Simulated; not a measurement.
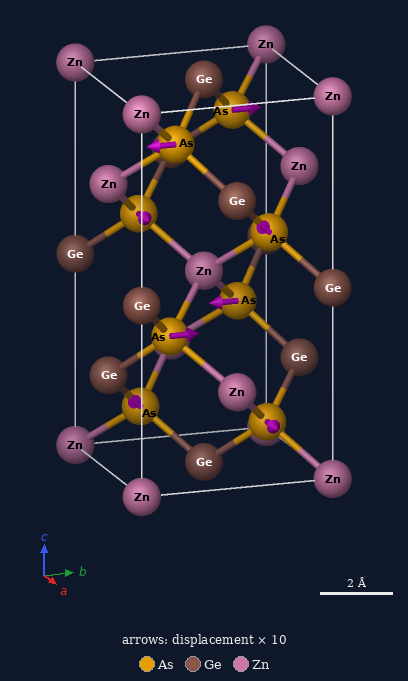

A relaxation of solid ZnGeAs₂ (set up in I-42d). The starting structure is drawn; purple arrows show the displacements (the part carried along by the change of the cell is left out), magnified 10 times.

A ball-and-stick model of the conventional cell (2 times the calculation's cell), seen slightly off an axis. Lengths and directions refer to the drawn axes.

The run lets cell and atoms move.

These are results of an electronic-structure code, Kohn-Sham DFT of a periodic cell, PBEsol, built-in PAW, not measurements.

The input:
```yaml
crystal:
  lattice:
    - [-2.835, 2.835, 5.575]
    - [2.835, -2.835, 5.575]
    - [2.835, 2.835, -5.575]
  atoms:
    - { symbol: As, position: [0.139, 0.625, 0.014] }
    - { symbol: As, position: [0.875, 0.861, 0.486] }
    - { symbol: As, position: [0.611, 0.125, 0.986] }
    - { symbol: As, position: [0.375, 0.389, 0.514] }
    - { symbol: Ge, position: [0.25, 0.75, 0.5] }
    - { symbol: Ge, position: [0.5, 0.5, 0.0] }
    - { symbol: Zn, position: [0.75, 0.25, 0.5] }
    - { symbol: Zn, position: [0.0, 0.0, 0.0] }
hamiltonian:
  xc: pbesol
  pseudopotentials: { kind: paw }
kpoints:
  mp_grid: { grid: [7, 7, 7] }
scf:
  occupations: { method: fermi_dirac, width: 0.05 }
output:
  forces: true
  stress: true
  eigenvalues: true
relax:
  f_tol: 0.01
  max_steps: 40
  cell: { stress_tol: 0.05 }
```

Run as
```bash
dft run input.yaml --threads 4 --pin off --max-ram 11264MiB --backend cpu --events-out ev --progress --plain --runs-dir out
```

Question: What happened in the run?

Answer: The energy falls by 18.7 meV per atom in 2 accepted moves (3 points after the start). The largest force component goes from 0.87 to 0.0042 eV/Å. The pressure goes from 0.49 to 0.02 GPa. At 1 point the geometry stayed and the basis and grid were re-selected for the new cell (energy shift of less than 0.05 meV per atom at most each time). The largest moves relative to the cell, 0.086 Å, are those of As atoms. Ge and Zn stay in place. Cell: a = b 5.670 → 5.654 Å (−0.3 %), c 11.150 → 11.188 Å (+0.3 %). Volume −0.2 %. Some distances before and after: As–Zn 2.488 → 2.436 Å, As–Ge 2.396 → 2.444 Å. Among the angles between lasting bonds that change: Zn–As–Zn 106.0° → 109.5°, Ge–As–Ge 112.1° → 108.9°. The space group stays I-42d (No. 122). Cost: 64 s on 4 threads of Arm Neoverse V2 (shared host), peak memory 0.83 GiB.
